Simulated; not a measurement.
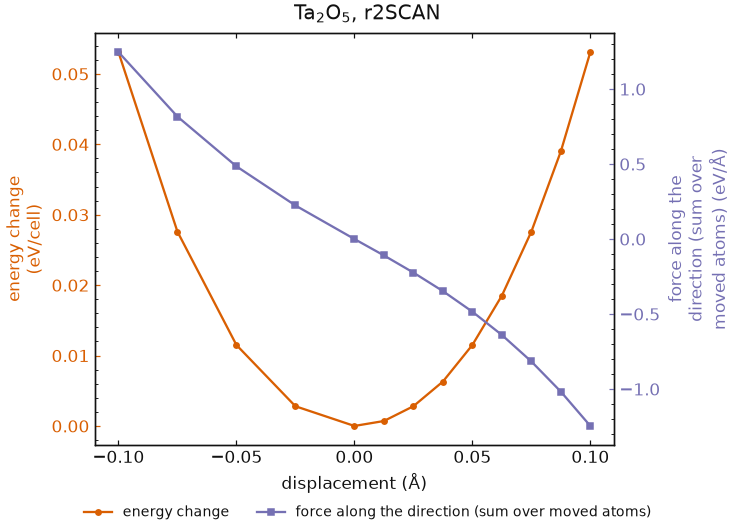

The picture above shows the energy change and force along the direction (sum over moved atoms) against displacement for Ta₂O₅, space group Cmmm (No. 65).

Structure:
```
CELL_PARAMETERS angstrom
3.83777 0.00000 -0.03034
0.00000 3.85791 0.00000
-1.86878 0.00000 6.53215
ATOMIC_POSITIONS crystal
Ta 0.64567 0.00000 0.79142
Ta 0.35433 0.00000 0.20858
O 0.64929 0.50000 0.79890
O 0.35071 0.50000 0.20110
O 0.18506 0.00000 0.87023
O 0.81494 0.00000 0.12977
O 0.50000 0.00000 0.50000
```

How it was computed, with an electronic-structure code: all atoms of one element of a crystal moved along a line, all else fixed, by plane-wave density functional theory with PAW datasets, free energies less that of the undisturbed cell; scalar-relativistic. Level: r2SCAN, no spin polarisation.

wave cutoff 500 eV; k mesh 6×6×4; occupations Gaussian; smearing width 0.05 eV; k shift (0, 0, 0) (mesh steps); start relaxed; moved element O; direction (0.7071, −0.7071, 0) (Cartesian unit vector).

The points at displacement −0.075, −0.025, 0.05 and 0.1 follow from computed ones by symmetry.

Does the undistorted structure sit at the bottom of the curve?

Yes: the energy rises on both sides of the starting structure, which is therefore a minimum along this path.

How does the force along the direction (sum over moved atoms) vary with displacement?

It falls from 1.25 eV/Å at displacement −0.1000 Å to −1.25 eV/Å at 0.1000 Å, and changes sign near 0.000 Å.

What does the calculation give for the harmonic force constant k (E = k x²/2 near the start)?

8.69 eV/Å².

Cost: 9 of the runs behind this (r2SCAN single point; inputs of 7 atoms) took 9.2 to 33 s of wall time each (median 24 s), on 2 threads of Intel Xeon 6975P-C (Granite Rapids) or Intel Xeon Platinum 8259CL (Skylake/Cascade Lake). Launch command: `dft run input.yaml --threads 2 --pin off --max-ram 5120MiB --backend cpu --events-out ev --progress --plain --runs-dir out`. The hosts were shared, and the program was a development build.
